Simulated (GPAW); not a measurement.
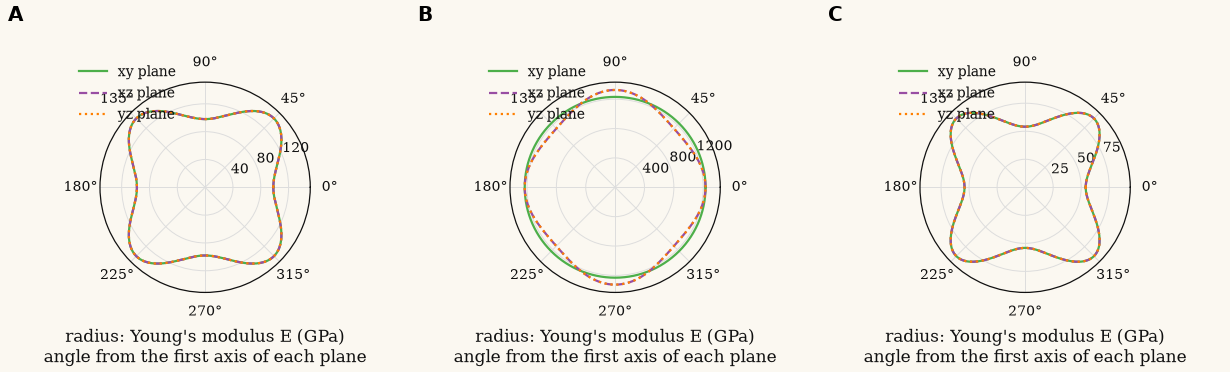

Each panel shows the Young's modulus as a function of direction in the xy, xz and yz planes for one of these solids: C, P6_3/mmc (No. 194), 5.5 Å³/atom; GaP, F-43m (No. 216), 20.1 Å³/atom; ZnSe, F-43m (No. 216), 21.5 Å³/atom.

How it was computed, with GPAW 26.7.0: PAW DFT in plane waves, on a grid or in atomic orbitals, no spin polarisation; elastic constants in Voigt order on the axes of the given cell. Level: LDA.

### Which panel belongs to which solid?

A is GaP (E along x, y, z: 98, 98, 98 GPa); B is C (E along x, y, z: 1230, 1230, 1330 GPa); C is ZnSe (E along x, y, z: 54, 54, 54 GPa).

Run times: 3 timed runs behind this (LDA elastic-constant; inputs of 2 to 8 atoms) took 2.7 to 49 min of wall time each, on one thread of various Arm Neoverse processors. The hosts were shared with other jobs, which can slow a run.
